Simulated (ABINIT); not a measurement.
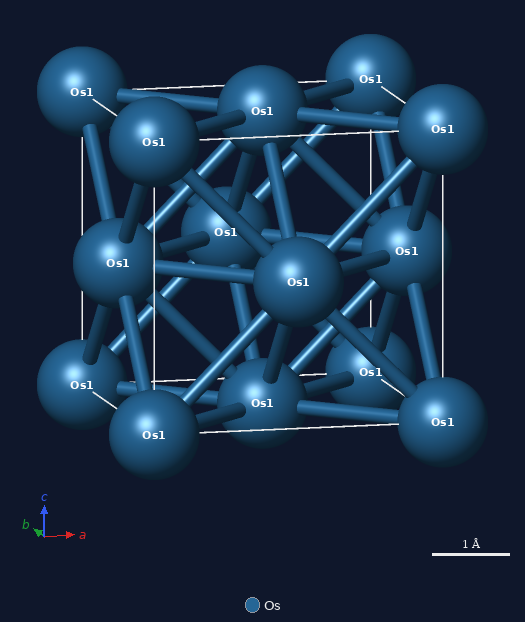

*The starting structure (ball-and-stick view of the cell 4 times as large as that of the calculation, set on its symmetry axes, seen slightly off an axis; atoms are numbered from 1 in the order of the input).*

## Geometry relaxation of Os

Os (Fm-3m, 1 atom in the cell), computed with Kohn-Sham DFT of a periodic cell, BLYP with D3, unnamed-code NC PBE, no spin polarisation (ABINIT 10.8.3).

The structure derives from an entry of the Crystallography Open Database.

Log
```
Step          Energy          fmax
LBFGS:    0    -2746.541309        0.867337
LBFGS:    1    -2746.550912        0.372103
LBFGS:    2    -2746.552899        0.014594
converged True
cell (A) [[2.7269, 0.0, 0.0], [1.36345, 2.36156, 0.0], [1.36345, 0.78719, 2.2265]]
energy -2746.552899 eV
forces (eV/A)
[[-0. -0. -0.]]
stress (GPa, Voigt, tension positive) [0.1631 0.1631 0.1631 0.     0.     0.    ]
```

Trajectory as extended XYZ (Å, eV, eV/Å), 3 frames, from step=0 to step=2
```
1
Lattice="2.7506 0.0000 0.0000 1.3753 2.3821 0.0000 1.3753 0.7940 2.2459" Properties=species:S:1:pos:R:3:forces:R:3 step=0 energy=-2746.54131
Os    0.0000    0.0000    0.0000    0.0000   0.0000   0.0000
1
Lattice="2.7168 0.0000 0.0000 1.3584 2.3528 0.0000 1.3584 0.7843 2.2182" Properties=species:S:1:pos:R:3:forces:R:3 step=1 energy=-2746.55091
Os    0.0000    0.0000    0.0000    0.0000   0.0000   0.0000
1
Lattice="2.7269 0.0000 0.0000 1.3634 2.3616 0.0000 1.3634 0.7872 2.2265" Properties=species:S:1:pos:R:3:forces:R:3 step=2 energy=-2746.55290
Os    0.0000    0.0000    0.0000    0.0000   0.0000   0.0000
```

The run was set up as follows.

Input file
```python
import json, os
import numpy as np
from ase.optimize import LBFGS
from ase.filters import FrechetCellFilter
from ase.units import GPa
from ase.calculators.abinit import Abinit, AbinitProfile
from ase.io import read

atoms = read('Os.cif')

profile = AbinitProfile(command='abinit', pp_paths=[os.path.abspath('pseudos')])
params = dict(
    pps='upf', xc='PBE',
    chksymtnons=0,
    tolsym=1e-05,
    ecut=1006.8213,
    kptopt=1,
    ngkpt=[12, 12, 12],
    nshiftk=1,
    shiftk=[0.0, 0.0, 0.0],
    ixc=-106131,
    vdw_xc=6,
    vdw_tol_3bt=1e-09,
    nband=12,
    occopt=7,
    tsmear=0.0272,
    nstep=100,
    tolvrs=1e-10,
    wfoptalg=10,
    prtwf=0,
    prtden=0,
    ecutsm=0.5,
)

atoms.calc = Abinit(profile=profile, directory='run', **params)
opt = LBFGS(FrechetCellFilter(atoms), trajectory='opt.traj')
converged = opt.run(fmax=0.02, steps=30)
print('converged', converged)
print('cell (A)', np.round(atoms.cell[:], 5).tolist())
energy = atoms.get_potential_energy()
forces = atoms.get_forces()
stress = atoms.get_stress()
print(f'energy {energy:.6f} eV')
print('forces (eV/A)')
print(np.round(forces, 5))
print('stress (GPa, Voigt, tension positive)', np.round(stress / GPa, 4))
json.dump(dict(energy=energy, forces=forces.tolist(), stress=stress.tolist(), cell=atoms.cell.tolist(), frac=atoms.get_scaled_positions(wrap=False).tolist()), open('results.json', 'w'))
```

File Os.cif
```
data_Os
_cell_length_a 2.75064538
_cell_length_b 2.75064538
_cell_length_c 2.75064538
_cell_angle_alpha 60.00000000
_cell_angle_beta 60.00000000
_cell_angle_gamma 60.00000000
_space_group_name_H-M_alt 'P1'
_space_group_name_Hall 'P 1'
_space_group_IT_number 1
loop_
_space_group_symop_operation_xyz
'x,y,z'
loop_
_atom_site_label
_atom_site_type_symbol
_atom_site_symmetry_multiplicity
_atom_site_Wyckoff_symbol
_atom_site_fract_x
_atom_site_fract_y
_atom_site_fract_z
_atom_site_occupancy
Os1 Os 1 a 0.0000000000 0.0000000000 0.0000000000 1
```

File abinit.in
```
chksymtnons 0
ecut 1006.8213 eV
ecutsm 0.5
ixc -106131
kptopt 1
natom 1
nband 12
ngkpt
12 12 12
nshiftk 1
nsppol 1
nstep 100
occopt 7
prtden 0
prtwf 0
shiftk
0.0 0.0 0.0
tolsym 1e-05
tolvrs 1e-10
tsmear 0.0272 eV
vdw_tol_3bt 1e-09
vdw_xc 6
wfoptalg 10
#Definition of the unit cell
acell
1.00000000000000 1.00000000000000 1.00000000000000 Angstrom
rprim
2.72689856184191 0.00000000000000 0.00000000000000
1.36344928092096 2.36156342809835 0.00000000000000
1.36344928092096 0.78718780936612 2.22650335228066
chkprim 0 # Allow non-primitive cells
#Definition of the atom types
ntypat 1
znucl 76
#Enumerate different atomic species
typat
 1
pseudos "./pseudos/76_Os.upf"
#Definition of the atoms
xcart
0.00000000000000 0.00000000000000 0.00000000000000
chkexit 1 # abinit.exit file in the running directory terminates after the current SCF
```

Command:
```bash
python run.py
```

Results in brief

- outcome: converged
- space group (tolerance 0.01 Å): Fm-3m (225)
- electrons treated: 16
- free energy: −2746.5529 eV
- Fermi energy: 18.663 eV
- gap on the k-point mesh: none (metallic)
- pressure: −0.16 GPa
- final volume: 14.34 Å³
- largest force (length of the vector) at the end: under 0.001 eV/Å
- final cell: a = 2.727 Å, b = 2.727 Å, c = 2.727 Å, α = 60.00°, β = 60.00°, γ = 60.00°
- hardware: 1 thread of Intel Xeon (Granite Rapids), 16 GiB of memory available, shared host
- wall time: 63 s
- peak memory: 0.09 GiB

Remarks

Settings chosen away from the usual ones: width set to 0.0272 (from 0.1); wfoptalg set to 10; vdw3 set to true. Spin–orbit coupling is left out, which matters for Os.
